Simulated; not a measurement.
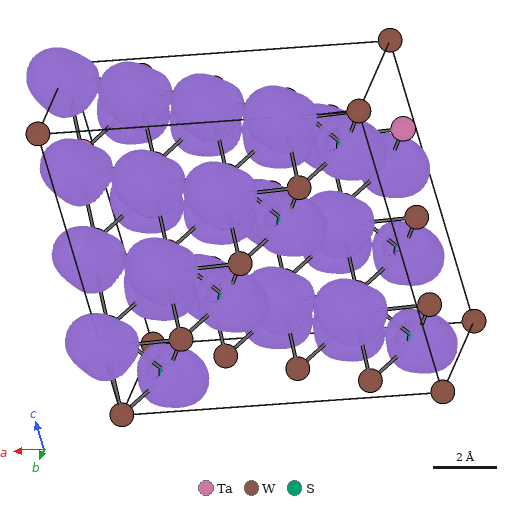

Figure. TaW15S32 (cell with a defect). Isosurface of the electron localisation function at 0.75 (purple), seen at an oblique angle. Only the valence region is drawn (cores and ρ < 0.01 e/Å³ removed). Sticks mark near contacts.

Spin-polarised.

The calculation used DFT PBE, scalar-relativistic, plane waves, PAW.

In a PAW calculation such maps are meaningful between the atoms, not at the nuclei.

```
CELL_PARAMETERS angstrom
0.00000 7.36179 -7.47445
6.37549 -3.68089 -7.47445
-6.37549 -3.68089 -7.47445
ATOMIC_POSITIONS crystal
Ta 0.99932 0.24932 0.74932
W 0.25122 0.99798 0.74877
W 0.49941 0.74941 0.74914
W 0.99877 0.50122 0.49798
W 0.74798 0.50122 0.74877
W 0.25122 0.24877 0.49798
W 0.49972 0.99915 0.49915
W 0.99914 0.74941 0.24941
W 0.74915 0.74972 0.49915
W 0.24912 0.49912 0.24967
W 0.49941 0.24914 0.24941
W 0.99877 0.99798 0.00122
W 0.74915 0.99915 0.24972
W 0.24912 0.74967 0.99912
W 0.49967 0.49912 0.99912
W 0.74798 0.24877 0.00122
S 0.59590 0.84590 0.34590
S 0.84548 0.59701 0.34523
S 0.09618 0.34618 0.34612
S 0.59523 0.09548 0.09701
S 0.34701 0.09548 0.34523
S 0.84548 0.84523 0.09701
S 0.09606 0.59604 0.09604
S 0.59612 0.34618 0.84618
S 0.34604 0.34606 0.09604
S 0.84383 0.09383 0.84950
S 0.09618 0.84612 0.84618
S 0.59523 0.59701 0.59548
S 0.34604 0.59604 0.84606
S 0.84383 0.34950 0.59383
S 0.09950 0.09383 0.59383
S 0.34701 0.84523 0.59548
S 0.73610 0.98610 0.48610
S 0.98567 0.73717 0.48539
S 0.23584 0.48584 0.48575
S 0.73539 0.23567 0.23717
S 0.48717 0.23567 0.48539
S 0.98567 0.98539 0.23717
S 0.23594 0.73589 0.23589
S 0.73575 0.48584 0.98584
S 0.48589 0.48594 0.23589
S 0.98437 0.23437 0.99005
S 0.23584 0.98575 0.98584
S 0.73539 0.73717 0.73567
S 0.48589 0.73589 0.98594
S 0.98437 0.49005 0.73437
S 0.24005 0.23437 0.73437
S 0.48717 0.98539 0.73567
```

Q: Where are the electrons localised?

A: The ELF exceeds this value in 32 regions wrapped around S (the valence shell of each), counted in one cell of 48 atoms. Any copies at cell faces, edges or corners count once. Profiles from the grid: W–S (2.41 Å): the ELF peaks at about 0.85 in the valence shell of S, 0.8 Å from its nucleus, and is about 0.50 at the midpoint. Ta–S (2.45 Å): the ELF peaks at about 0.85 in the valence shell of S, 0.8 Å from its nucleus, and is about 0.45 at the midpoint.

Time and hardware: a run of the PBE relaxation behind this (48 atoms in its input) took 3.5 min of wall time on 4 threads of Intel Xeon Platinum 8559C (Emerald Rapids), with a peak memory of 4.7 GiB. Command: `dft run input.yaml --threads 4 --pin off --max-ram 6144MiB --backend cpu --events-out ev --progress --plain --runs-dir out`. The host was shared, so the time is rough. The program was a development build.
